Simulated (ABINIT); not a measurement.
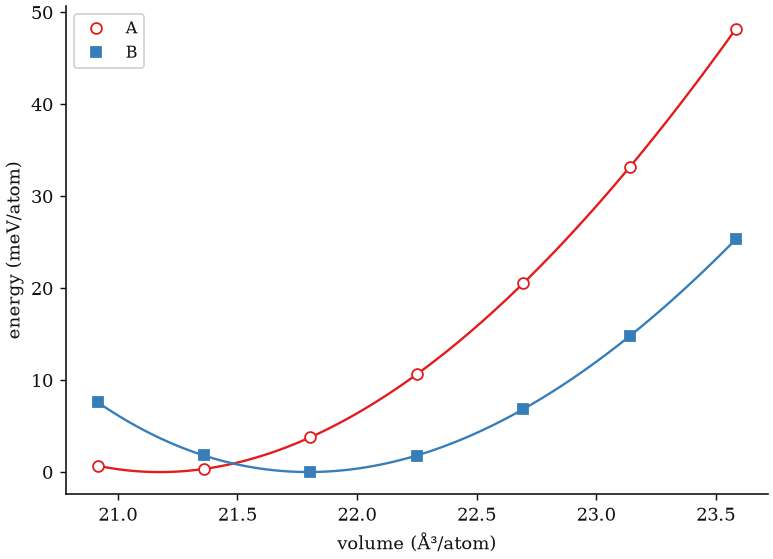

The figure compares two calculations of the energy against volume, each curve from its own zero. The first is for CaSi₂, space group P-3m1 (No. 164).

The cell holds 3 atoms.

Method: plane-wave DFT, no spin polarisation; energies at scaled volumes of the given cell, shape and fractions fixed, counted from the fit's minimum, third-order Birch-Murnaghan fit (ABINIT 10.8.3). Level: PBE.

```
         setting                      value
          k mesh                      8×8×5
     occupations                Fermi–Dirac
  smearing width                    0.05 eV
      potentials           JTH PAW PBE v2.0
     wave cutoff                   326.5 eV
program settings  ecut fine grid 653.073 eV
```

In the second, the level changes from PBE to PBEsol.

### Which of A and B is the second calculation, and what did the change do?

A. The equilibrium volume falls from 21.80 to 21.18 Å³/atom (−2.8 %) and the bulk modulus rises from 63.5 to 68.1 GPa (+7.2 %).

For both, limits of the calculation: pressures at fixed basis lie under the slope of the energies; the cutoff is too low for a sound stress, which is left out; the atomic fractions, and in a volume scan the shape, are frozen while scaling, which makes layered, chain and framework solids too stiff.

V0 and the bulk modulus come from third-order Birch–Murnaghan fits.

Wall-clock times with 3 atoms in the input: PBE equation of state, 76 s; PBEsol equation of state, 1.7 min. They ran on one thread of Arm Neoverse V2. Launch command: `abinit run.abi > log 2>&1`. Each time covers all that its run computed. The hosts were shared with other jobs, which can slow a run.
